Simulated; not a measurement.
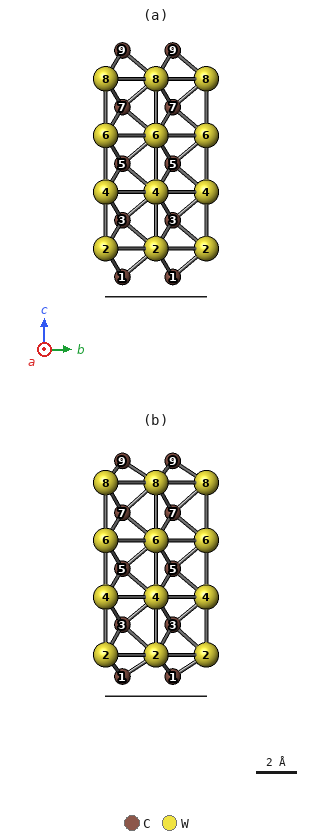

The structure of a slab of composition W4C5 (cut from the P-6m2 phase) before (top) and after (bottom) a relaxation, at one scale.

The picture is a ball-and-stick view of the 2 × 2 repeat of the cell, outlined in the plane, without the vacuum, seen along the a axis.

Case: (0 0 1) slab, atoms relaxed. The slab is the (0 0 1) face of WC.

Computed with DFT PBE, scalar-relativistic, plane waves, PAW. (plane-wave cutoff 420 eV; k-point mesh 12 × 12 × 1; occupations gaussian; smearing width 0.1 eV; no spin polarisation; dipole correction; atoms relaxed in a fixed cell; force threshold 0.02 eV/Å; at most 60 steps)

### Summarise the run.

The largest moves relative to the structure's centre, 0.27 Å, are those of C1 and C9. C9 goes along the normal (−c). Largest moves by element: C 0.27 Å, W 0.06 Å. The lattice vectors keep their values. Some distances before and after: C1–W2 2.207 → 2.009 Å, C7–W8 2.207 → 2.267 Å, W2–W4 2.847 → 2.902 Å, C3–W4 2.207 → 2.184 Å. Among the angles between lasting bonds that change: W8–C9–W8 82.9° → 93.3°, W2–C3–W2 82.9° → 80.2°. The energy falls by 1.902 eV per cell of the calculation in 4 accepted moves (6 points after the start). Largest force component: 5.5 eV/Å at the start, 0.0027 eV/Å at the end. The line search rejected the trial step at point 2 of the run, counted from 0. 1 step only repeated the SCF at the same geometry.

Time and hardware: the PBE relaxation behind this (9 atoms in its input) took 2.4 min of wall time on one thread of Intel Xeon Platinum 8375C (Ice Lake), with a peak memory of 0.51 GiB. The command was `dft run input.yaml --threads 1 --pin off --max-ram 2560MiB --backend cpu --events-out ev --progress --plain --runs-dir out`. The host was shared, so the time is rough. The program was a development build.
